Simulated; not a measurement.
# Geometry relaxation, with input and output: Rh (part 1 of 3)

The run: geometry relaxation of Rh (slab, 16 atoms in the cell). Method and program: DFT PBE+D3(BJ), scalar-relativistic, plane waves, PAW, no spin polarisation.

The structure derives from an entry of the Crystallography Open Database. The input holds or restrains some coordinates. It belongs to a series of runs on one base structure; here: clean slab, lower planes held. Figures and captions count atoms from 1; the log counts them from 0 in places.

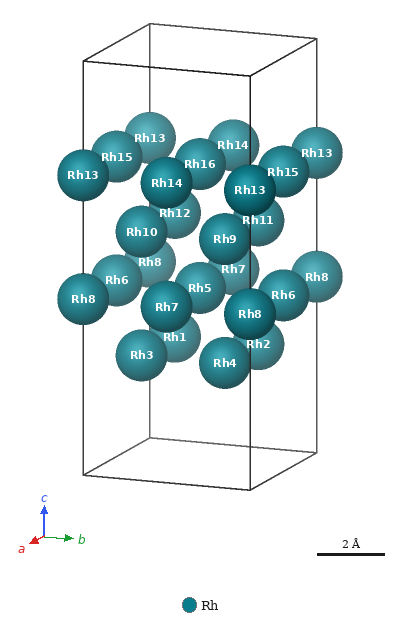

Figure 1. The input geometry (spheres-only view of the cell of the calculation, with the vacuum cut short, seen slightly off an axis; atoms are numbered from 1 in the order of the input). An atom can appear more than once, as a periodic image.

## The input
```yaml
crystal:
  lattice:
    - [5.3647950069, 0.0, 0.0]
    - [0.0, 5.3647950069, 0.0]
    - [0.0, 0.0, 21.6902243936]
  atoms:
    - { symbol: Rh, position: [0.25, 0.25, 0.3688297481] }
    - { symbol: Rh, position: [0.25, 0.75, 0.3688297481] }
    - { symbol: Rh, position: [0.75, 0.25, 0.3688297481] }
    - { symbol: Rh, position: [0.75, 0.75, 0.3688297481] }
    - { symbol: Rh, position: [0.5, 0.5, 0.4562765827] }
    - { symbol: Rh, position: [0.5, 0.0, 0.4562765827] }
    - { symbol: Rh, position: [0.0, 0.5, 0.4562765827] }
    - { symbol: Rh, position: [0.0, 0.0, 0.4562765827] }
    - { symbol: Rh, position: [0.75, 0.75, 0.5437234173] }
    - { symbol: Rh, position: [0.75, 0.25, 0.5437234173] }
    - { symbol: Rh, position: [0.25, 0.75, 0.5437234173] }
    - { symbol: Rh, position: [0.25, 0.25, 0.5437234173] }
    - { symbol: Rh, position: [0.0, 0.0, 0.6311702519] }
    - { symbol: Rh, position: [0.0, 0.5, 0.6311702519] }
    - { symbol: Rh, position: [0.5, 0.0, 0.6311702519] }
    - { symbol: Rh, position: [0.5, 0.5, 0.6311702519] }
basis:
  ecutwfc: 420
kpoints:
  mp_grid: { grid: [4, 4, 1] }
hamiltonian:
  xc: pbe
  dispersion: d3bj
scf:
  occupations: { method: gaussian, width: 0.1 }
output:
  forces: true
  eigenvalues: true
  write_density: true
  write_potential: true
  elf: true
  volumetric_format: npy
relax:
  adjacent_minimum: "off"
  f_tol: 0.03
  max_steps: 70
  constraints: [{ sites: [0, 1, 2, 3, 4, 5, 6, 7] }]
efield:
  axis: 3
  dipole_correction: true
  ramp_width: 0.04
```

Hardware: 4 threads of Intel Xeon (Sapphire Rapids), 16 GiB of memory available, shared host.

Launch command:
```bash
dft run input.yaml --threads 4 --pin off --max-ram 12288MiB --backend cpu --events-out ev --progress --plain --runs-dir out
```

## The program's output
```
Engine: dft, x86_64-unknown-linux-gnu
Pseudopotentials: kind: paw
Pseudopotential: Rh, paw, valence charge 17, recommended cutoff 420 eV (normal), Rh.paw
Functional definition: PBE
  parameter kappa = 0.804
  parameter beta = 0.06672455060314922
  exchange = pbe_x(kappa = kappa, mu = beta*pi^2/3)
  correlation = pbe_c(beta = beta)
Crystal: 16 atoms, lattice volume = 624.267 Å³
Basis set: ecut = 420 eV, 12161 PW (Γ), exchange–correlation on 72×72×300 points (8 copies of the dense FFT grid, shifted against one another)
Bands: 164, of which v1, the nominal top of the filled ones, is band 136 counted from 1 (135 counted from 0)
Symmetry: 32 space group operations
k-points: 6 of 16
Non-local potential: Rh, projectors of the file, l = 0: 3, l = 1: 2, l = 2: 2, l = 3: 1
PAW form: soft (Blöchl's): semilocal exchange-correlation on the pseudo side does not see the compensation charge
PAW one-centre angular grid: Rh, 590 points (default); XC on 64 Gauss nodes
Initial density: superposition of atomic densities (neutral atoms: chi_scale 0, normalization atom), corrected by the library's trained network
Initial wavefunctions: pseudopotential atomic-orbital guess
Functional: x = pbe(κ = 0.804, μ = 0.2195149727645171), c = pbe(β = 0.06672455060314922)
SCF iter   1: F=—  HF=-102444.730863 eV  |F-HF|=—  |Δ(HF+E_count)|=         —  Δρ=7.97e-3  dr2=1.23e0  ethr=1.77e-3  p=0.000 e·Å  D=1.27e-13 V/Å  ΔV_dip=-0.00 eV  dr2_dipole=2.29e-7  V_vac-E_F(+/−)=4.76/4.76 eV  ⟨swp⟩=7.5  Hψ=4073  notcnv=0  defer=11
efield: sawtooth ramp at fractional position 0.9800 (placed from the atoms, in the widest stretch of the axis that holds none; the zero of the levels goes with the place), width 0.0400; the density the first Hamiltonian is built on has a dipole p = 0.000 e·Å; the dipole correction subtracts the counter field D = 1.27e-13 V/Å, which shifts the + side's vacuum level by -0.00 eV against the − side's; the planar-averaged density in the ramp window peaks in size at 9.3e-6 e/Å³
preconditioner: auto → LDOS  [metal: Δε(μ)=0.052 eV  Ē_g=5.237 eV  σ=0.100 eV  W_gap=0.28  n_scr=132 (ndim 8)  ℏωp=17.8 eV  f_vac=0.579  D(μ)=27.62/eV (n_scr^D=246)  β→1.0]
SCF iter   2: F=—  HF=-102444.698404 eV  |F-HF|=—  |Δ(HF+E_count)|=   3.25e-2  Δρ=5.96e-3  dr2=2.29e-1  ethr=4.51e-4  p=-0.000 e·Å  D=-1.51e-5 V/Å  ΔV_dip=0.00 eV  dr2_dipole=4.05e-7  V_vac-E_F(+/−)=5.06/5.06 eV  ⟨swp⟩=2.3  Hψ=1451  notcnv=0  defer=70
SCF iter   3: F=—  HF=-102444.686189 eV  |F-HF|=—  |Δ(HF+E_count)|=   1.22e-2  Δρ=2.63e-3  dr2=5.77e-2  ethr=8.42e-5  p=-0.000 e·Å  D=-4.23e-5 V/Å  ΔV_dip=0.00 eV  dr2_dipole=1.50e-9  V_vac-E_F(+/−)=5.02/5.02 eV  ⟨swp⟩=2.0  Hψ=1414  notcnv=0  defer=70
SCF iter   4: F=—  HF=-102444.678455 eV  |F-HF|=—  |Δ(HF+E_count)|=   7.73e-3  Δρ=7.48e-4  dr2=2.76e-3  ethr=2.12e-5  p=-0.000 e·Å  D=-1.46e-5 V/Å  ΔV_dip=0.00 eV  dr2_dipole=5.99e-7  V_vac-E_F(+/−)=5.07/5.07 eV  ⟨swp⟩=2.0  Hψ=1319  notcnv=0  defer=70
SCF iter   5: F=—  HF=-102444.677602 eV  |F-HF|=—  |Δ(HF+E_count)|=   8.54e-4  Δρ=1.54e-4  dr2=7.49e-4  ethr=1.01e-6  p=-0.000 e·Å  D=-3.06e-5 V/Å  ΔV_dip=0.00 eV  dr2_dipole=2.26e-8  V_vac-E_F(+/−)=5.08/5.08 eV  ⟨swp⟩=2.3  Hψ=1558  notcnv=0  defer=63
SCF iter   6: F=—  HF=-102444.677693 eV  |F-HF|=—  |Δ(HF+E_count)|=   9.16e-5  Δρ=4.86e-5  dr2=3.49e-5  ethr=2.76e-7  p=-0.000 e·Å  D=-1.74e-5 V/Å  ΔV_dip=0.00 eV  dr2_dipole=1.09e-7  V_vac-E_F(+/−)=5.10/5.10 eV  ⟨swp⟩=2.3  Hψ=1205  notcnv=0  defer=55
SCF iter   7: F=-102444.677696 eV  HF=-102444.677695 eV  |F-HF|=1.05e-6  |Δ(HF+E_count)|=   1.85e-6  Δρ=2.78e-5  dr2=6.95e-6  ethr=8.27e-9  p=-0.000 e·Å  D=-1.17e-5 V/Å  ΔV_dip=0.00 eV  dr2_dipole=5.38e-9  V_vac-E_F(+/−)=5.10/5.10 eV  ⟨swp⟩=21.8  Hψ=10844  notcnv=0
SCF 1 converged in 7 iterations: F = -102444.677696 eV  dr2 = 6.95e-6
  greatest PAW one-centre occupation: 1.000 electrons in one spin orbital (limit 2), on the Rh atom at site 11 (counted from 0), in its partial waves of l = 0
relax step   1: F+E_penalty+E_count = -102444.67769610 eV  Δ(F+E_penalty+E_count) = +0.000e0 eV  max|allowed force component| = 3.963e-1 eV/Å  Δτ_max = 0.0000 Å  (7 SCF iters, dr2 threshold 2.25e-5 eV, accepted)
Initial density: handed on by an earlier stage of this run
Initial wavefunctions: those handed on with the density
iter 1 solved again at ethr=2.06e-4 eV; its pass at ethr=3.10e-3 eV (dr2=5.59e-1 eV) is discarded
SCF iter   1: F=—  HF=-102444.717340 eV  |F-HF|=—  |Δ(HF+E_count)|=         —  Δρ=4.41e-3  dr2=5.19e-1  ethr=2.06e-4  p=-0.000 e·Å  D=-9.31e-6 V/Å  ΔV_dip=0.00 eV  dr2_dipole=1.67e-1  V_vac-E_F(+/−)=5.09/5.09 eV  ⟨swp⟩=1.2  Hψ=2540  notcnv=0  defer=75
efield: sawtooth ramp at fractional position 0.9800 (handed on by an earlier solve), width 0.0400; the density the first Hamiltonian is built on has a dipole p = -0.000 e·Å; the dipole correction subtracts the counter field D = -9.31e-6 V/Å, which shifts the + side's vacuum level by +0.00 eV against the − side's; the planar-averaged density in the ramp window peaks in size at 5.2e-6 e/Å³
preconditioner: auto → LDOS  [metal: Δε(μ)=0.024 eV  Ē_g=5.324 eV  σ=0.100 eV  W_gap=0.14  n_scr=132 (ndim 8)  ℏωp=17.8 eV  f_vac=0.582  D(μ)=29.57/eV (n_scr^D=288)  β→1.0]
SCF iter   2: F=—  HF=-102444.710179 eV  |F-HF|=—  |Δ(HF+E_count)|=   7.16e-3  Δρ=2.00e-3  dr2=4.60e-2  ethr=1.91e-4  p=-0.002 e·Å  D=-5.38e-4 V/Å  ΔV_dip=0.01 eV  dr2_dipole=1.50e-2  V_vac-E_F(+/−)=5.12/5.11 eV  ⟨swp⟩=1.7  Hψ=949  notcnv=0  defer=75
SCF iter   3: F=—  HF=-102444.707024 eV  |F-HF|=—  |Δ(HF+E_count)|=   3.16e-3  Δρ=1.01e-3  dr2=6.23e-3  ethr=1.69e-5  p=0.001 e·Å  D=2.33e-4 V/Å  ΔV_dip=-0.01 eV  dr2_dipole=9.49e-6  V_vac-E_F(+/−)=5.10/5.11 eV  ⟨swp⟩=2.2  Hψ=1488  notcnv=0  defer=75
SCF iter   4: F=—  HF=-102444.705450 eV  |F-HF|=—  |Δ(HF+E_count)|=   1.57e-3  Δρ=1.56e-4  dr2=1.60e-4  ethr=2.29e-6  p=-0.000 e·Å  D=-1.21e-4 V/Å  ΔV_dip=0.00 eV  dr2_dipole=9.96e-7  V_vac-E_F(+/−)=5.12/5.11 eV  ⟨swp⟩=2.5  Hψ=1530  notcnv=0  defer=75
SCF iter   5: F=—  HF=-102444.705543 eV  |F-HF|=—  |Δ(HF+E_count)|=   9.25e-5  Δρ=6.11e-5  dr2=1.34e-5  ethr=5.89e-8  p=-0.000 e·Å  D=-1.23e-4 V/Å  ΔV_dip=0.00 eV  dr2_dipole=7.51e-7  V_vac-E_F(+/−)=5.12/5.12 eV  ⟨swp⟩=2.8  Hψ=1683  notcnv=0  defer=75
iter 6 did not close the SCF: its close was put off until two iterations running show no level that it waits for move by more than its bar (scf_convergence_deferred on its scf_iter line)
SCF iter   6: F=-102444.705599 eV  HF=-102444.705590 eV  |F-HF|=8.54e-6  |Δ(HF+E_count)|=   4.75e-5  Δρ=2.40e-5  dr2=5.75e-6  ethr=3.61e-9  p=-0.000 e·Å  D=-1.25e-4 V/Å  ΔV_dip=0.00 eV  dr2_dipole=2.86e-7  V_vac-E_F(+/−)=5.12/5.12 eV  ⟨swp⟩=20.8  Hψ=9660  notcnv=0
iter 7 did not close the SCF: its close was put off until two iterations running show no level that it waits for move by more than its bar (scf_convergence_deferred on its scf_iter line)
SCF iter   7: F=-102444.705603 eV  HF=-102444.705603 eV  |F-HF|=2.06e-7  |Δ(HF+E_count)|=   1.27e-5  Δρ=6.16e-6  dr2=5.37e-7  ethr=2.12e-9  p=-0.000 e·Å  D=-1.31e-4 V/Å  ΔV_dip=0.00 eV  dr2_dipole=3.88e-9  V_vac-E_F(+/−)=5.12/5.12 eV  ⟨swp⟩=15.2  Hψ=8583  notcnv=0
SCF iter   8: F=-102444.705604 eV  HF=-102444.705603 eV  |F-HF|=4.44e-7  |Δ(HF+E_count)|=   6.20e-8  Δρ=2.97e-6  dr2=1.03e-7  ethr=1.97e-10  p=-0.000 e·Å  D=-1.32e-4 V/Å  ΔV_dip=0.00 eV  dr2_dipole=1.62e-9  V_vac-E_F(+/−)=5.12/5.12 eV  ⟨swp⟩=12.0  Hψ=7712  notcnv=0
SCF 2 converged in 8 iterations: F = -102444.705604 eV  dr2 = 1.03e-7
relax step   2: F+E_penalty+E_count = -102444.70560354 eV  Δ(F+E_penalty+E_count) = -2.791e-2 eV  max|allowed force component| = 1.356e-1 eV/Å  Δτ_max = 0.0464 Å  (8 SCF iters, dr2 threshold 9.82e-6 eV, accepted)
SCF iter   1: F=—  HF=-102444.712537 eV  |F-HF|=—  |Δ(HF+E_count)|=         —  Δρ=1.77e-3  dr2=8.99e-2  ethr=3.08e-4  p=-0.000 e·Å  D=-1.33e-4 V/Å  ΔV_dip=0.00 eV  dr2_dipole=2.82e-2  V_vac-E_F(+/−)=5.12/5.12 eV  ⟨swp⟩=2.3  Hψ=1440  notcnv=0  defer=76
efield: sawtooth ramp at fractional position 0.9800 (handed on by an earlier solve), width 0.0400; the density the first Hamiltonian is built on has a dipole p = -0.000 e·Å; the dipole correction subtracts the counter field D = -1.33e-4 V/Å, which shifts the + side's vacuum level by +0.00 eV against the − side's; the planar-averaged density in the ramp window peaks in size at 6.1e-6 e/Å³
preconditioner: auto → LDOS  [metal: Δε(μ)=0.036 eV  Ē_g=5.305 eV  σ=0.100 eV  W_gap=0.20  n_scr=132 (ndim 8)  ℏωp=17.8 eV  f_vac=0.581  D(μ)=29.18/eV (n_scr^D=280)  β→1.0]
SCF iter   2: F=—  HF=-102444.711146 eV  |F-HF|=—  |Δ(HF+E_count)|=   1.39e-3  Δρ=7.89e-4  dr2=8.31e-3  ethr=3.30e-5  p=0.001 e·Å  D=1.98e-4 V/Å  ΔV_dip=-0.00 eV  dr2_dipole=2.92e-3  V_vac-E_F(+/−)=5.11/5.12 eV  ⟨swp⟩=1.2  Hψ=1135  notcnv=0  defer=76
SCF iter   3: F=—  HF=-102444.710670 eV  |F-HF|=—  |Δ(HF+E_count)|=   4.76e-4  Δρ=4.14e-4  dr2=1.04e-3  ethr=3.05e-6  p=-0.001 e·Å  D=-2.15e-4 V/Å  ΔV_dip=0.00 eV  dr2_dipole=9.19e-8  V_vac-E_F(+/−)=5.12/5.12 eV  ⟨swp⟩=2.5  Hψ=1491  notcnv=0  defer=76
SCF iter   4: F=—  HF=-102444.709902 eV  |F-HF|=—  |Δ(HF+E_count)|=   7.68e-4  Δρ=6.69e-5  dr2=4.48e-5  ethr=3.81e-7  p=-0.000 e·Å  D=-6.67e-5 V/Å  ΔV_dip=0.00 eV  dr2_dipole=3.91e-6  V_vac-E_F(+/−)=5.12/5.12 eV  ⟨swp⟩=2.2  Hψ=1506  notcnv=0  defer=76
SCF iter   5: F=—  HF=-102444.709924 eV  |F-HF|=—  |Δ(HF+E_count)|=   2.17e-5  Δρ=2.58e-5  dr2=2.38e-6  ethr=1.65e-8  p=-0.000 e·Å  D=-7.03e-5 V/Å  ΔV_dip=0.00 eV  dr2_dipole=1.28e-7  V_vac-E_F(+/−)=5.12/5.12 eV  ⟨swp⟩=3.0  Hψ=1741  notcnv=0  defer=76
SCF iter   6: F=-102444.709940 eV  HF=-102444.709937 eV  |F-HF|=2.50e-6  |Δ(HF+E_count)|=   1.33e-5  Δρ=1.01e-5  dr2=9.74e-7  ethr=4.22e-10  p=-0.000 e·Å  D=-7.17e-5 V/Å  ΔV_dip=0.00 eV  dr2_dipole=6.94e-8  V_vac-E_F(+/−)=5.12/5.12 eV  ⟨swp⟩=20.0  Hψ=8890  notcnv=0
SCF 3 converged in 6 iterations: F = -102444.709940 eV  dr2 = 9.74e-7
relax step   3: F+E_penalty+E_count = -102444.70993960 eV  Δ(F+E_penalty+E_count) = -4.336e-3 eV  max|allowed force component| = 1.076e-2 eV/Å  Δτ_max = 0.0192 Å  (6 SCF iters, dr2 threshold 1.15e-6 eV, accepted)
iter 1 solved again at ethr=3.85e-10 eV; its pass at ethr=3.10e-3 eV (dr2=1.05e-6 eV) is discarded
SCF iter   1: F=—  HF=-102444.710805 eV  |F-HF|=—  |Δ(HF+E_count)|=         —  Δρ=1.01e-5  dr2=1.04e-6  ethr=3.85e-10  p=-0.000 e·Å  D=-7.17e-5 V/Å  ΔV_dip=0.00 eV  dr2_dipole=7.74e-8  V_vac-E_F(+/−)=5.12/5.12 eV  ⟨swp⟩=1.0  Hψ=2316  notcnv=0
efield: sawtooth ramp at fractional position 0.9800 (handed on by an earlier solve), width 0.0400; the density the first Hamiltonian is built on has a dipole p = -0.000 e·Å; the dipole correction subtracts the counter field D = -7.17e-5 V/Å, which shifts the + side's vacuum level by +0.00 eV against the − side's; the planar-averaged density in the ramp window peaks in size at 6.1e-6 e/Å³
preconditioner: auto → LDOS  [metal: Δε(μ)=0.032 eV  Ē_g=5.305 eV  σ=0.100 eV  W_gap=0.18  n_scr=132 (ndim 8)  ℏωp=17.8 eV  f_vac=0.581  D(μ)=29.29/eV (n_scr^D=280)  β→1.0]
SCF iter   2: F=—  HF=-102444.709940 eV  |F-HF|=—  |Δ(HF+E_count)|=   8.65e-4  Δρ=5.75e-6  dr2=2.83e-7  ethr=3.82e-10  p=-0.000 e·Å  D=-6.77e-5 V/Å  ΔV_dip=0.00 eV  dr2_dipole=4.88e-9  V_vac-E_F(+/−)=5.12/5.12 eV  ⟨swp⟩=2.0  Hψ=1329  notcnv=0
SCF iter   3: F=—  HF=-102444.709940 eV  |F-HF|=—  |Δ(HF+E_count)|=   5.36e-8  Δρ=3.04e-6  dr2=1.15e-7  ethr=3.68e-11  p=-0.000 e·Å  D=-6.99e-5 V/Å  ΔV_dip=0.00 eV  dr2_dipole=4.23e-9  V_vac-E_F(+/−)=5.12/5.12 eV  ⟨swp⟩=15.5  Hψ=7796  notcnv=0
SCF iter   4: F=-102444.709940 eV  HF=-102444.709940 eV  |F-HF|=3.84e-8  |Δ(HF+E_count)|=   9.36e-8  Δρ=1.48e-6  dr2=1.66e-8  ethr=3.68e-11  p=-0.000 e·Å  D=-6.98e-5 V/Å  ΔV_dip=0.00 eV  dr2_dipole=6.53e-11  V_vac-E_F(+/−)=5.12/5.12 eV  ⟨swp⟩=12.0  Hψ=6797  notcnv=0
SCF 4 converged in 4 iterations: F = -102444.709940 eV  dr2 = 1.66e-8
relax step   4: F+E_penalty+E_count = -102444.70994047 eV  Δ(F+E_penalty+E_count) = -8.701e-7 eV  max|allowed force component| = 1.077e-2 eV/Å  Δτ_max = 0.0000 Å  (4 SCF iters, accepted)
```
